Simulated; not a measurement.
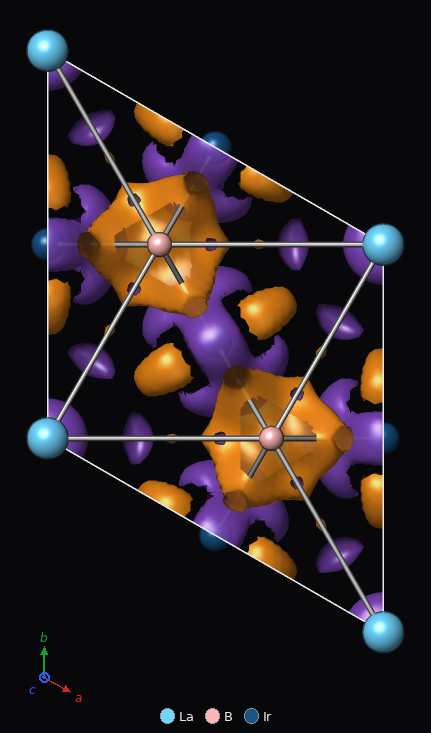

LaB$_{2}$Ir$_{3}$. Bonding charge density, ρ(crystal) − Σ ρ(neutral atoms): orange surfaces at +0.03 and purple ones at −0.03 e/Å³, in the conventional cell seen along the c axis (the regions close to the nuclei are left out). Cores are masked to 1.0 Å (La), 0.7 Å (B) and 0.9 Å (Ir).

Space group P6/mmm; the calculation finds a residual pressure of about 4 GPa at this fixed cell.

Level of theory: DFT PBE, scalar-relativistic, plane waves, PAW.

In a PAW calculation such maps are meaningful between the atoms, not at the nuclei.

Question: What does the deformation density say about the bonding?

Answer: B–Ir (2.23 Å): Δρ is +0.04 e/Å³ at the midpoint.
Ir–Ir (2.77 Å): Δρ is +0.02 e/Å³ at the midpoint.
La–La (3.12 Å): Δρ is −0.06 e/Å³ at the midpoint.
Ir–La (3.18 Å): Δρ is +0.013 e/Å³ at the midpoint.
Over the whole cell, outside the masked cores, the largest gain lies at the edge of the masked core of Ir, and the largest loss lies there too, in other directions.
In all about 0.18 e an atom is rearranged against the free atoms.
Bader charges: La +1.49, B 0.00 and Ir −0.50 e. Among metals such charges hang on how the charge between the atoms is shared out.

The run took 33 s on 2 threads of Arm Neoverse V1 (shared host), peak memory 0.52 GiB.
